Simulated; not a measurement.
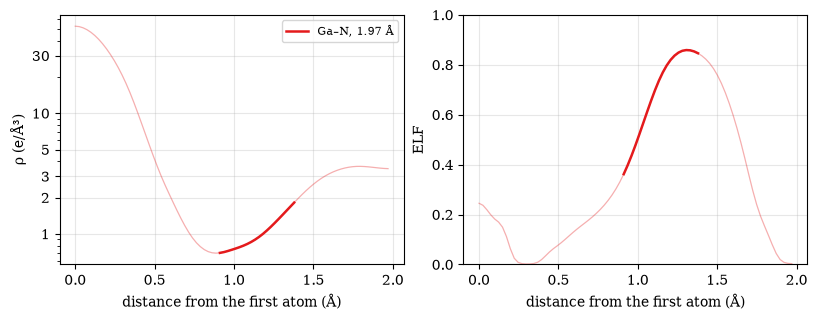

*GaN. Valence electron density and electron localisation function along straight lines between neighbouring atoms. Thin, pale parts lie inside the atomic spheres.*

Space group F-43m; a cell that goes back to a database of computed crystals (as listed there, or changed since), not necessarily the ambient phase.

The calculation used DFT PBE, scalar-relativistic, plane waves, PAW.

Core electrons are frozen (PAW), and the valence fields are smoothed inside the atomic spheres.

Question: What can be read from the curves?

Answer: Ga–N (1.97 Å): ρ is about 0.74 e/Å³ halfway; the ELF peaks at about 0.85 in the valence shell of N, 0.7 Å from its nucleus, and is about 0.50 at the midpoint.

Cost: a run of the PBE single point behind this (32 atoms in its input) needed 6 s on 4 threads of Arm Neoverse V2, with a peak memory of 0.93 GiB. The host was shared, so the time is rough. The program was a development build.
